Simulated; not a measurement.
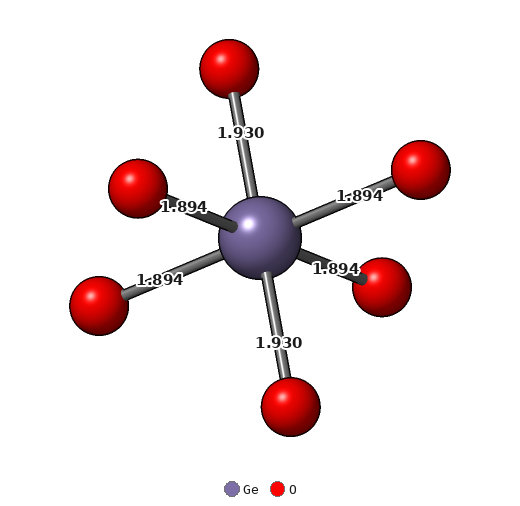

The surroundings of site Ge1 (at 0.000, 0.000, 0.000) in GeO$_{2}$ (P4_2/mnm), with bond lengths in Å.

The cell is taken from the geometry relaxed with DFT PBE+D3(BJ), scalar-relativistic, plane waves, PAW.

```
CELL_PARAMETERS angstrom
4.45354 0.00000 0.00000
0.00000 4.45354 0.00000
0.00000 0.00000 2.89866
ATOMIC_POSITIONS crystal
Ge 0.00000 0.00000 0.00000
Ge 0.50000 0.50000 0.50000
O 0.30642 0.30642 0.00000
O 0.19358 0.80642 0.50000
O 0.69358 0.69358 0.00000
O 0.80642 0.19358 0.50000
```

Bond valence s = exp((R0 − d)/b), R0 fitted to published crystal structures with b = 0.37 Å; R0 in Å: Ge4+–O 1.738.

### Calculate the bond-valence sum of Ge1 from the bonds drawn.

4 × 0.656 + 2 × 0.595 = 3.81 v.u., against a formal valence of 4: underbonded (bonds long for this ion) by 0.19.

### And over the whole structure?

```json
{"site": "Ge1", "x, y, z": "0.000, 0.000, 0.000", "formal valence": "+4", "bond-valence sum": "3.93", "difference": "-0.07"}
{"site": "O1", "x, y, z": "0.306, 0.306, 0.000", "formal valence": "−2", "bond-valence sum": "1.96", "difference": "-0.04"}
```

These sums include all anions within 5 Å. The global instability index (root mean square of the differences over all atoms) is 0.05 v.u.: little strain. Cells relaxed with PBE tend to have slightly long bonds, which would lower such sums; a cell held at other lengths needn't follow.

The PBE+D3(BJ) cell relaxation behind this (6 atoms in its input) took 13 s on 2 threads of Intel Xeon 6975P-C (Granite Rapids), with a peak memory of 0.46 GiB. Launch command: `dft run input.yaml --threads 2 --pin off --max-ram 6144MiB --backend cpu --events-out ev --progress --plain --runs-dir out`. The host was shared, so the time is rough. The program was a development build.
